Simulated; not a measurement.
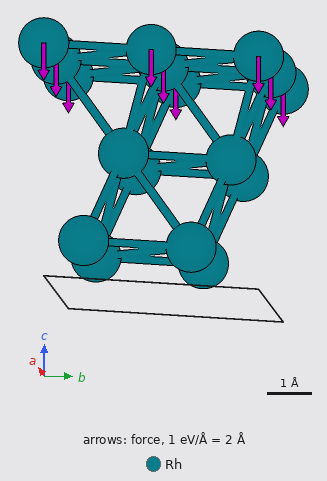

Starting geometry of a slab of composition Rh (cut from the Fm-3m phase) with the computed forces as purple arrows. A ball-and-stick model of the cell of the calculation, outlined in the plane, without the vacuum, seen from a free direction.

Case: clean slab, lower planes held. The slab is the (1 1 1) face of Rh. 4 atoms are held fixed.

All numbers below come from an electronic-structure code, DFT PBE, scalar-relativistic, plane waves, PAW. (plane-wave cutoff 420 eV; k-point mesh 4 × 4 × 1; occupations gaussian; smearing width 0.1 eV; no spin polarisation; dipole correction; atoms relaxed in a fixed cell; force threshold 0.03 eV/Å; at most 70 steps)

### What follows when this structure is relaxed?

It isn't relaxed: the largest force vector, on Rh atoms, is 0.44 eV/Å. The atoms end up moving mostly along the starting forces (cosine between the two patterns 0.90). The energy falls by 0.108 eV per cell of the calculation in 2 accepted moves (3 points after the start). The largest force component goes from 0.44 to 0.013 eV/Å. 1 step only repeated the SCF at the same geometry. The largest moves, 0.12 Å, are those of Rh atoms. The cell stays as it was. Near-neighbour distances that change, for instance: Rh–Rh 2.708 → 2.659 Å. Cost: 15 s on 4 threads of Intel(R) Xeon(R) 6975P-C (Granite Rapids), with other jobs on the host, peak memory 1.3 GiB.
